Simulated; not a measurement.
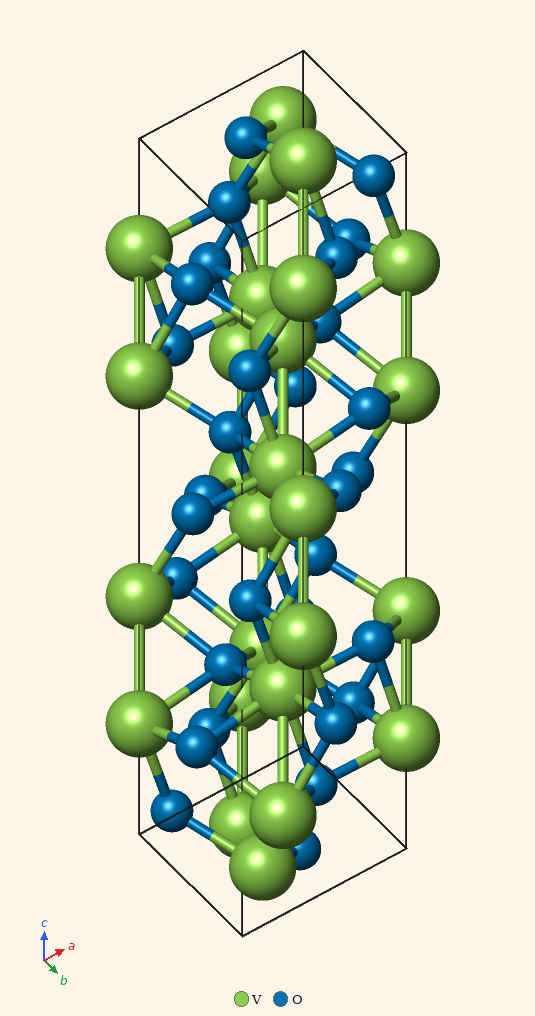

Crystal structure, ball-and-stick style, seen from a general direction. The wireframe shows the conventional unit cell.

Edges and angles: a = 4.94 Å, b = 4.94 Å, c = 13.99 Å, α = 90.00°, β = 90.00°, γ = 120.00°.

Pairs joined by sticks: O–V up to 2.49 Å, V–V up to 2.82 Å (cut-off distances).

The composition is V$_{2}$O$_{3}$.

Which of the Bravais lattices applies?

Answer. Rhombohedral (trigonal R) lattice; the crystal system is trigonal.

Give the space group.

Answer. R-3c (No. 167), with V on 12c and O on 18e.

Give the prototype.

Answer. Corundum.

Starting structure: a structure as deposited in the Crystallography Open Database. The atoms were relaxed in a fixed cell with DFT, PBE, plane-wave PAW, scalar-relativistic, frozen cores.

Time and hardware: the run behind this (10 atoms in its input) took 45 s of wall time on one thread of AMD EPYC 9R14 (Zen 4), with a peak memory of 0.58 GiB. The host was shared, so the time is rough. The program was a development build.
